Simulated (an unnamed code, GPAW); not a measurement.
Misses of the computed equilibrium volume against measured values for 10 crystals, in order of the measured value (10.13 to 34.16 Å³/atom). Calculated with the unnamed code, GPAW for static lattices; spin-orbit coupling is off unless named.

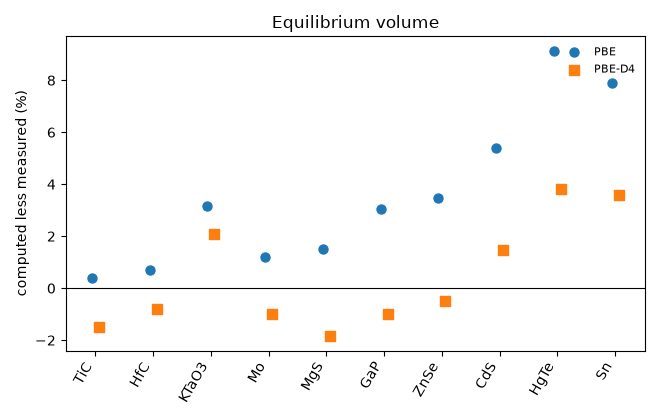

Question: Read the plot: how do the levels err?

Answer: PBE-D4 lies closest. Mean absolute errors: PBE-D4 1.8, PBE 3.6 %; mean signed errors: PBE +3.6, PBE-D4 +0.4. The worst miss is PBE on HgTe (+9.1). Measured values are compiled from printed reference works.

Development build of the unnamed code.
